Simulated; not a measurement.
A periodic structure is given below.

```yaml
crystal:
  lattice:
    - [4.26661, 0.00000, 0.00000]
    - [-2.13331, 3.69499, 0.00000]
    - [0.00000, 0.00000, 17.00671]
  atoms:
    - { symbol: Ge, position: [0.00000, 0.00000, 0.00000] }
    - { symbol: Sb, position: [0.33333, 0.66667, 0.54586] }
    - { symbol: Sb, position: [0.66667, 0.33333, 0.45414] }
    - { symbol: Sb, position: [0.66667, 0.33333, 0.78736] }
    - { symbol: Sb, position: [0.33333, 0.66667, 0.21264] }
    - { symbol: Te, position: [0.33333, 0.66667, 0.90322] }
    - { symbol: Te, position: [0.66667, 0.33333, 0.09678] }
    - { symbol: Te, position: [0.00000, 0.00000, 0.68674] }
    - { symbol: Te, position: [0.00000, 0.00000, 0.31326] }
```

### Give a crystallographic description of this input.

The stoichiometry is GeSb₄Te₄. It belongs to space group P-3m1 (No. 164) and has a primitive hexagonal lattice. The cell comprises 1 formula unit: 1 Ge, 4 Sb, 4 Te.

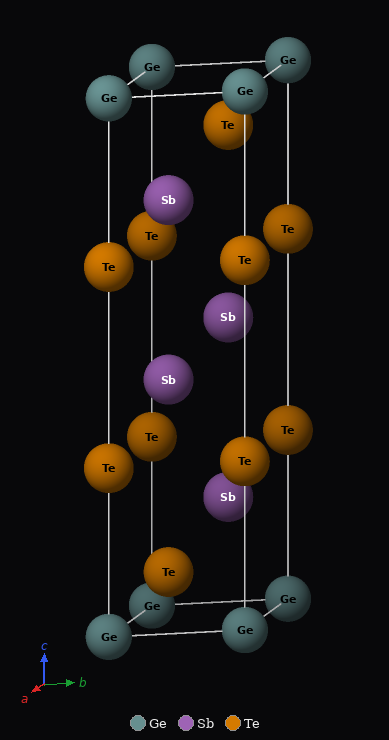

The figure gives a spheres-only picture of the atoms, viewed slightly off an axis. One conventional unit cell is outlined, and atoms on its boundary appear in each equivalent place. Colours: germanium teal, antimony purple, tellurium orange.

The structure was taken from a structure listed in the Materials Project. Earlier steps of the study, as a rule a relaxation of our own, may have changed the cell and positions, so they can lie some per cent off the listed ones. It was the input of a calculation with the program.

The PBEsol single point behind this (9 atoms in its input) took 3.6 min on 2 threads of Arm Neoverse V1, with a peak memory of 1.9 GiB. Launch command: `dft run input.yaml --threads 2 --pin off --max-ram 5120MiB --backend cpu --events-out ev --progress --plain --runs-dir out`. The host was shared with other jobs. The program was a development build.
